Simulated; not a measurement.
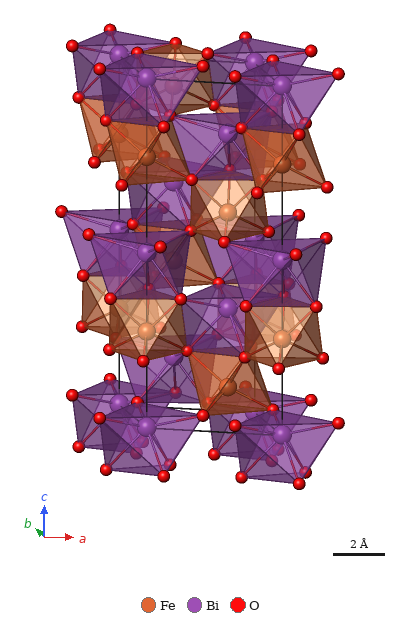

Fig. 1: The input geometry (polyhedral view of the cell 3 times as large as that of the calculation, set on its symmetry axes, seen slightly off an axis; polyhedra are completed across the faces of the cell).

# Run report: FeBiO₃, geometry relaxation (part 1 of 3)

The run: geometry relaxation of FeBiO₃ (R3c, 10 atoms in the cell). Method and program: DFT PBE+U, scalar-relativistic, plane waves, PAW, Ueff = 4 eV on Fe d, spin-polarised.

The structure derives from an entry of the Crystallography Open Database. Figures and captions count atoms from 1; the log counts them from 0 in places.

## What the program printed
```
Fe: projections on atomic orbitals take those of the free atom [Ne] 3s2 3p6 3d6 4s2, of charge +0.00 (hamiltonian.pseudopotentials.projection_atoms); the dataset's partial waves leave at most 1.1e-6 of an orbital's norm unspanned inside its sphere
Bi: projections on atomic orbitals take those of the free atom [Xe 4f14] 5d10 6s2 6p3, of charge +0.00 (hamiltonian.pseudopotentials.projection_atoms); the dataset's partial waves leave at most 4.7e-5 of an orbital's norm unspanned inside its sphere
O: projections on atomic orbitals take those of the free atom [He] 2s2 2p4, of charge +0.00 (hamiltonian.pseudopotentials.projection_atoms); the dataset's partial waves leave at most 1.9e-8 of an orbital's norm unspanned inside its sphere
hamiltonian.hubbard.sites[].starting_ns: atoms 0, 1 take their starting occupation matrices from start.occupation_matrices, whose run converged (SHA-256 )
Engine: dft, x86_64-unknown-linux-gnu
Pseudopotentials: kind: paw
Pseudopotential: Fe, paw, valence charge 16, recommended cutoff 420 eV (normal), Fe.paw
Pseudopotential: Bi, paw, valence charge 15, recommended cutoff 420 eV (normal), Bi.paw
Pseudopotential: O, paw, valence charge 6, recommended cutoff 420 eV (normal), O.paw
Functional definition: PBE
  parameter kappa = 0.804
  parameter beta = 0.06672455060314922
  exchange = pbe_x(kappa = kappa, mu = beta*pi^2/3)
  correlation = pbe_c(beta = beta)
Crystal: 10 atoms, lattice volume = 129.607 Å³
Basis set: ecut = 420 eV, 2601 PW (Γ), exchange–correlation on 80×80×80 points (8 copies of the dense FFT grid, shifted against one another)
Bands: 64, of which v1, the nominal top of the filled ones, is band 49 counted from 1 (48 counted from 0)
Symmetry: 6 space group operations
Space group: R3c (ITA 161), of the structure as read, at distance tolerance 5.1e-5 Å
Magnetic group: BNS 161.69 (UNI 1299), of the structure as read, at distance tolerance 5.1e-5 Å
k-points: 13 of 64 (time reversal used)
Non-local potential: Fe, projectors of the file, l = 0: 3, l = 1: 2, l = 2: 3, l = 3: 1
Non-local potential: Bi, projectors of the file, l = 0: 2, l = 1: 2, l = 2: 2, l = 3: 2
Non-local potential: O, projectors of the file, l = 0: 2, l = 1: 2, l = 2: 1
PAW form: soft (Blöchl's): semilocal exchange-correlation on the pseudo side does not see the compensation charge
PAW one-centre angular grid: Fe, 590 points (default); XC on 64 Gauss nodes
PAW one-centre angular grid: Bi, 590 points (default); XC on 64 Gauss nodes
PAW one-centre angular grid: O, 110 points (default); XC on 64 Gauss nodes
Initial density: superposition of atomic densities (chi_scale 0.1, normalization cell, long waves kept (reshape's long-wave potential 0.01 eV rms))
Starting moments: Σ|m| = 8.58 μB on 2 of 10 sites
Initial wavefunctions: pseudopotential atomic-orbital guess
Functional: x = pbe(κ = 0.804, μ = 0.2195149727645171), c = pbe(β = 0.06672455060314922)
SCF iter   1: F=—  HF=-37152.626149 eV  |F-HF|=—  |Δ(HF+E_count)|=         —  Δρ=6.88e-2 (↑4.36e-2 ↓6.88e-2)  dr2=1.38e1  dr2_m=8.37e-1  M=9.437 μB ∫|m|=9.437 μB  β_m=0.30  ethr=3.10e-3  ⟨swp⟩=6.1  Hψ=5930  notcnv=0
preconditioner: auto → Kerker (q_TF=auto, 2.604 Å⁻¹)  [metal: Δε(μ)=0.003 eV  Ē_g=15.469 eV  σ=0.050 eV  W_gap=0.04  n_scr=50 (ndim 8)  ℏωp=29.5 eV  f_vac=0.000  D(μ)=7.76/eV (n_scr^D=64)]
spin=Collinear: Kerker preconditioning applied to the charge; magnetization (m = ρ↑ − ρ↓) channel mixes plain (no charge-response kernel on spin).
SCF iter   2: F=—  HF=-37151.888914 eV  |F-HF|=—  |Δ(HF+E_count)|=   7.37e-1  Δρ=3.99e-2 (↑3.14e-2 ↓3.99e-2)  dr2=2.89e0  dr2_m=8.12e-1  M=10.000 μB ∫|m|=10.000 μB  β_m=1.00  ethr=3.10e-3  ⟨swp⟩=2.6  Hψ=3487  notcnv=0  defer=167
preconditioner: auto → Resta (q_TF=auto, 2.604 Å⁻¹)  ε∞=4.5  [insulator: Δε(μ)=1.206 eV  Ē_g=15.723 eV  σ=0.050 eV  W_gap=1.00  n_scr=50 (ndim 8)  ℏωp=29.5 eV  f_vac=0.000  D(μ)=0.00/eV (n_scr^D=0)  ε∞_Penn≈4.5]
spin=Collinear: Resta preconditioning applied to the charge; magnetization (m = ρ↑ − ρ↓) channel mixes plain (no charge-response kernel on spin).
SCF iter   3: F=—  HF=-37151.584570 eV  |F-HF|=—  |Δ(HF+E_count)|=   3.04e-1  Δρ=1.63e-2 (↑1.63e-2 ↓1.45e-2)  dr2=9.40e-1  dr2_m=1.46e-2  M=10.000 μB ∫|m|=10.002 μB  β_m=0.30  ethr=2.95e-3  ⟨swp⟩=2.0  Hψ=2171  notcnv=0  defer=166
SCF iter   4: F=—  HF=-37151.939442 eV  |F-HF|=—  |Δ(HF+E_count)|=   3.55e-1  Δρ=1.22e-2 (↑6.85e-3 ↓1.22e-2)  dr2=2.46e-1  dr2_m=2.06e-2  M=10.000 μB ∫|m|=10.003 μB  β_m=0.30  ethr=9.59e-4  ⟨swp⟩=2.7  Hψ=2619  notcnv=0  defer=165
SCF iter   5: F=—  HF=-37152.103628 eV  |F-HF|=—  |Δ(HF+E_count)|=   1.64e-1  Δρ=6.52e-3 (↑3.71e-3 ↓6.52e-3)  dr2=9.70e-2  dr2_m=7.05e-3  M=10.000 μB ∫|m|=10.005 μB  β_m=1.00  ethr=2.52e-4  ⟨swp⟩=3.0  Hψ=3255  notcnv=0  defer=166
SCF iter   6: F=—  HF=-37152.146407 eV  |F-HF|=—  |Δ(HF+E_count)|=   4.28e-2  Δρ=2.53e-3 (↑2.53e-3 ↓1.49e-3)  dr2=1.65e-2  dr2_m=8.48e-4  M=10.000 μB ∫|m|=10.007 μB  β_m=0.30  ethr=9.90e-5  ⟨swp⟩=2.2  Hψ=2166  notcnv=0  defer=160
SCF iter   7: F=—  HF=-37152.187172 eV  |F-HF|=—  |Δ(HF+E_count)|=   4.08e-2  Δρ=2.34e-3 (↑1.03e-3 ↓2.34e-3)  dr2=3.84e-3  dr2_m=2.40e-3  M=10.000 μB ∫|m|=10.007 μB  β_m=0.30  ethr=1.68e-5  ⟨swp⟩=2.1  Hψ=2602  notcnv=0  defer=160
Mixer restart at iter 7: flushing history
SCF iter   8: F=—  HF=-37152.206832 eV  |F-HF|=—  |Δ(HF+E_count)|=         —  Δρ=8.58e-4 (↑8.58e-4 ↓8.15e-4)  dr2=1.18e-4  dr2_m=7.87e-4  M=10.000 μB ∫|m|=10.008 μB  β_m=1.00  ethr=3.92e-6  ⟨swp⟩=2.0  Hψ=3098  notcnv=0  defer=160
SCF iter   9: F=—  HF=-37152.217538 eV  |F-HF|=—  |Δ(HF+E_count)|=   1.07e-2  Δρ=3.24e-4 (↑2.96e-4 ↓3.24e-4)  dr2=2.14e-4  dr2_m=5.15e-5  M=10.000 μB ∫|m|=10.009 μB  β_m=0.30  ethr=1.21e-7  ⟨swp⟩=2.0  Hψ=2778  notcnv=0  defer=160
SCF iter  10: F=—  HF=-37152.221983 eV  |F-HF|=—  |Δ(HF+E_count)|=   4.44e-3  Δρ=2.79e-4 (↑2.79e-4 ↓1.88e-4)  dr2=9.15e-5  dr2_m=3.69e-5  M=10.000 μB ∫|m|=10.010 μB  β_m=1.00  ethr=1.21e-7  ⟨swp⟩=2.0  Hψ=2764  notcnv=0  defer=160
SCF iter  11: F=—  HF=-37152.224089 eV  |F-HF|=—  |Δ(HF+E_count)|=   2.11e-3  Δρ=1.69e-4 (↑6.64e-5 ↓1.69e-4)  dr2=3.88e-5  dr2_m=7.53e-6  M=10.000 μB ∫|m|=10.010 μB  β_m=0.30  ethr=9.33e-8  ⟨swp⟩=2.0  Hψ=2820  notcnv=0  defer=160
Mixer restart at iter 11: flushing history
spin-set hold released at iteration 11 (settled: charge residual and site-moment steps within their bounds): the magnetisation degrees of freedom join the quasi-Newton model from the next iteration; the mixer history was flushed
SCF iter  12: F=—  HF=-37152.225258 eV  |F-HF|=—  |Δ(HF+E_count)|=   1.17e-3  Δρ=1.23e-4 (↑5.61e-5 ↓1.23e-4)  dr2=1.40e-5  dr2_m=7.13e-6  M=10.000 μB ∫|m|=10.011 μB  β_m=0.65  ethr=3.96e-8  ⟨swp⟩=2.0  Hψ=2774  notcnv=0  defer=160
SCF iter  13: F=—  HF=-37152.226433 eV  |F-HF|=—  |Δ(HF+E_count)|=   1.18e-3  Δρ=1.30e-4 (↑5.23e-5 ↓1.30e-4)  dr2=3.63e-5  dr2_m=3.53e-6  M=10.000 μB ∫|m|=10.011 μB  β_m=0.58  ethr=1.43e-8  ⟨swp⟩=2.5  Hψ=2804  notcnv=0  defer=160
SCF iter  14: F=—  HF=-37152.226427 eV  |F-HF|=—  |Δ(HF+E_count)|=   6.23e-6  Δρ=4.08e-5 (↑2.96e-5 ↓4.08e-5)  dr2=1.52e-6  dr2_m=8.73e-7  M=10.000 μB ∫|m|=10.011 μB  β_m=0.65  ethr=1.43e-8  ⟨swp⟩=2.0  Hψ=2752  notcnv=0  defer=160
SCF iter  15: F=—  HF=-37152.226428 eV  |F-HF|=—  |Δ(HF+E_count)|=   5.20e-7  Δρ=1.69e-5 (↑1.52e-5 ↓1.69e-5)  dr2=2.34e-7  dr2_m=1.96e-7  M=10.000 μB ∫|m|=10.011 μB  β_m=0.82  ethr=1.55e-9  ⟨swp⟩=2.3  Hψ=2467  notcnv=0  defer=160
SCF iter  16: F=—  HF=-37152.226428 eV  |F-HF|=—  |Δ(HF+E_count)|=   1.74e-7  Δρ=1.34e-5 (↑1.91e-6 ↓1.34e-5)  dr2=2.39e-7  dr2_m=4.40e-8  M=10.000 μB ∫|m|=10.011 μB  β_m=0.86  ethr=1.02e-10  ⟨swp⟩=11.5  Hψ=7110  notcnv=0
SCF iter  17: F=-37152.226428 eV  HF=-37152.226428 eV  |F-HF|=2.81e-8  |Δ(HF+E_count)|=   1.80e-8  Δρ=3.90e-6 (↑2.83e-6 ↓3.90e-6)  dr2=2.86e-8  dr2_m=5.52e-9  M=10.000 μB ∫|m|=10.011 μB  ethr=1.02e-10  ⟨swp⟩=2.2  Hψ=4694  notcnv=0
SCF 1 converged in 17 iterations: F = -37152.226428 eV  dr2 = 2.86e-8
  greatest PAW one-centre occupation: 1.002 electrons in one spin orbital (limit 2), on the Fe atom at site 1 (counted from 0), in its partial waves of l = 1
relax step   1: F+E_penalty+E_count = -37152.22642787 eV  Δ(F+E_penalty+E_count) = +0.000e0 eV  max|allowed force component| = 3.288e-1 eV/Å  Δτ_max = 0.0000 Å  P = -0.497 GPa  Ω = 129.607 Å³  fix = [volume]  reactions: volume -0.497 GPa  (17 SCF iters, dr2 threshold 1.00e-7 eV, accepted)
Basis set: ecut = 420 eV, 2547 PW (Γ), exchange–correlation on 80×80×80 points (8 copies of the dense FFT grid, shifted against one another)
Initial density: handed on by an earlier stage of this run
Starting moments: Σ|m| = 8.58 μB on 2 of 10 sites; this step starts from the density that it was given
Initial wavefunctions: those handed on with the density
iter 1 solved again at ethr=1.27e-5 eV; its pass at ethr=3.10e-3 eV (dr2=1.25e-2 eV) is discarded
SCF iter   1: F=—  HF=-37152.242813 eV  |F-HF|=—  |Δ(HF+E_count)|=         —  Δρ=2.52e-3 (↑2.13e-3 ↓2.52e-3)  dr2=1.27e-2  dr2_m=1.74e-3  M=10.000 μB ∫|m|=10.011 μB  β_m=0.30  ethr=1.27e-5  ⟨swp⟩=2.8  Hψ=8176  notcnv=0
preconditioner: auto → Resta (q_TF=auto, 2.604 Å⁻¹)  ε∞=4.5  [insulator: Δε(μ)=1.327 eV  Ē_g=15.728 eV  σ=0.050 eV  W_gap=1.00  n_scr=44 (ndim 8)  ℏωp=29.5 eV  f_vac=0.007  D(μ)=0.00/eV (n_scr^D=0)  ε∞_Penn≈4.5]
spin=Collinear: Resta preconditioning applied to the charge; magnetization (m = ρ↑ − ρ↓) channel mixes plain (no charge-response kernel on spin).
SCF iter   2: F=—  HF=-37152.242151 eV  |F-HF|=—  |Δ(HF+E_count)|=   6.62e-4  Δρ=1.76e-3 (↑1.48e-3 ↓1.76e-3)  dr2=5.35e-3  dr2_m=9.05e-4  M=10.000 μB ∫|m|=10.011 μB  β_m=0.56  ethr=1.27e-5  ⟨swp⟩=1.0  Hψ=1664  notcnv=0
SCF iter   3: F=—  HF=-37152.242700 eV  |F-HF|=—  |Δ(HF+E_count)|=   5.49e-4  Δρ=8.18e-4 (↑5.18e-4 ↓8.18e-4)  dr2=1.54e-3  dr2_m=8.82e-5  M=10.000 μB ∫|m|=10.011 μB  β_m=0.49  ethr=5.45e-6  ⟨swp⟩=2.0  Hψ=2779  notcnv=0
SCF iter   4: F=—  HF=-37152.242561 eV  |F-HF|=—  |Δ(HF+E_count)|=   1.39e-4  Δρ=2.29e-4 (↑1.59e-4 ↓2.29e-4)  dr2=1.14e-4  dr2_m=1.42e-5  M=10.000 μB ∫|m|=10.011 μB  β_m=0.66  ethr=1.57e-6  ⟨swp⟩=2.1  Hψ=2522  notcnv=0
SCF iter   5: F=—  HF=-37152.242582 eV  |F-HF|=—  |Δ(HF+E_count)|=   2.07e-5  Δρ=4.38e-5 (↑3.90e-5 ↓4.38e-5)  dr2=7.07e-6  dr2_m=2.69e-7  M=10.000 μB ∫|m|=10.011 μB  β_m=0.70  ethr=1.16e-7  ⟨swp⟩=2.0  Hψ=2315  notcnv=0
SCF iter   6: F=—  HF=-37152.242584 eV  |F-HF|=—  |Δ(HF+E_count)|=   2.20e-6  Δρ=1.48e-5 (↑1.38e-5 ↓1.48e-5)  dr2=7.71e-7  dr2_m=3.44e-8  M=10.000 μB ∫|m|=10.011 μB  β_m=0.72  ethr=7.22e-9  ⟨swp⟩=2.4  Hψ=2631  notcnv=0
SCF iter   7: F=—  HF=-37152.242585 eV  |F-HF|=—  |Δ(HF+E_count)|=   3.49e-7  Δρ=6.16e-6 (↑4.08e-6 ↓6.16e-6)  dr2=1.02e-7  dr2_m=4.76e-9  M=10.000 μB ∫|m|=10.011 μB  β_m=0.72  ethr=7.86e-10  ⟨swp⟩=3.0  Hψ=5790  notcnv=0
Mixer restart at iter 7: flushing history
SCF iter   8: F=—  HF=-37152.242586 eV  |F-HF|=—  |Δ(HF+E_count)|=         —  Δρ=5.50e-6 (↑4.08e-6 ↓5.50e-6)  dr2=8.76e-8  dr2_m=3.06e-9  M=10.000 μB ∫|m|=10.011 μB  β_m=0.72  ethr=1.04e-10  ⟨swp⟩=1.0  Hψ=1664  notcnv=0
SCF iter   9: F=—  HF=-37152.242611 eV  |F-HF|=—  |Δ(HF+E_count)|=   2.47e-5  Δρ=3.30e-5 (↑2.46e-6 ↓3.30e-5)  dr2=1.22e-6  dr2_m=3.02e-7  M=10.000 μB ∫|m|=10.011 μB  β_m=0.86  ethr=8.93e-11  ⟨swp⟩=3.5  Hψ=4862  notcnv=0
SCF iter  10: F=—  HF=-37152.242618 eV  |F-HF|=—  |Δ(HF+E_count)|=   7.22e-6  Δρ=6.34e-5 (↑2.67e-5 ↓6.34e-5)  dr2=7.83e-6  dr2_m=5.11e-7  M=10.000 μB ∫|m|=10.011 μB  β_m=0.66  ethr=8.93e-11  ⟨swp⟩=3.0  Hψ=3490  notcnv=0
SCF iter  11: F=-37152.242616 eV  HF=-37152.242616 eV  |F-HF|=6.90e-8  |Δ(HF+E_count)|=   1.34e-6  Δρ=1.35e-5 (↑2.69e-6 ↓1.35e-5)  dr2=1.81e-7  dr2_m=4.53e-8  M=10.000 μB ∫|m|=10.011 μB  ethr=8.93e-11  ⟨swp⟩=2.1  Hψ=5807  notcnv=0
SCF 2 converged in 11 iterations: F = -37152.242616 eV  dr2 = 1.81e-7
[... from here on the iterations of each SCF are left out, up to the last one ...]
relax step   2: F+E_penalty+E_count = -37152.24261639 eV  Δ(F+E_penalty+E_count) = -1.619e-2 eV  max|allowed force component| = 2.088e-1 eV/Å  Δτ_max = 0.0474 Å  P = +1.108 GPa  Ω = 129.607 Å³  fix = [volume]  reactions: volume +1.108 GPa  (11 SCF iters, dr2 threshold 1.00e-6 eV, accepted)
preconditioner: auto → Resta (q_TF=auto, 2.604 Å⁻¹)  ε∞=4.5  [insulator: Δε(μ)=1.305 eV  Ē_g=15.699 eV  σ=0.050 eV  W_gap=1.00  n_scr=44 (ndim 8)  ℏωp=29.5 eV  f_vac=0.003  D(μ)=0.00/eV (n_scr^D=0)  ε∞_Penn≈4.5]
spin=Collinear: Resta preconditioning applied to the charge; magnetization (m = ρ↑ − ρ↓) channel mixes plain (no charge-response kernel on spin).
SCF 3 converged in 9 iterations: F = -37152.247493 eV  dr2 = 1.61e-7
```

A run of the PBE+U fixed-volume relaxation behind this (10 atoms in its input) needed 84 s (wall time) on 4 threads of Intel Xeon Platinum 8259CL (Skylake/Cascade Lake), with a peak memory of 0.74 GiB. Command: `dft run input.yaml --threads 4 --pin off --max-ram 10240MiB --backend cpu --events-out ev --progress --plain --runs-dir out`. The host was shared, and the program was a development build.
